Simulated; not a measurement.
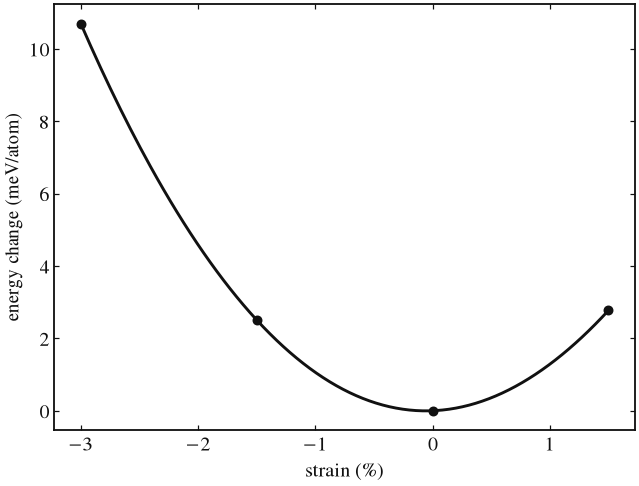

The picture above shows the energy change against strain.

How it was computed, with an electronic-structure code: energy, stress and cell of a relaxed crystal along a series of strains, atoms and what the cell freedom names relaxed within the symmetry; stress is positive in compression; plane waves with PAW datasets, Γ-centred k mesh; energies extrapolated to zero smearing. Level: r2SCAN, no spin polarisation.

For which of these solids was it computed?
A. SiO₂, I-42d (No. 122), 14.9 Å³/atom, strain kind isotropic
B. SrCd, Pm-3m (No. 221), 33.1 Å³/atom, strain kind uniaxial a
C. TiGa₃, I4/mmm (No. 139), 15.4 Å³/atom, strain kind uniaxial c

A, SiO₂: energy change from 0.00 meV/atom to 10.70 meV/atom. The others give: SrCd, energy change from 0.00 meV/atom to 11.39 meV/atom; TiGa₃, energy change from 0.00 meV/atom to 3.70 meV/atom.

Cost: 16 timed runs behind this (inputs of 2 to 12 atoms) took 18 s to 4.7 min of wall time each (median 1.9 min), on one thread of various AMD EPYC, Arm Neoverse and Intel Xeon processors. The hosts were shared, so the times are rough. The program was a development build.
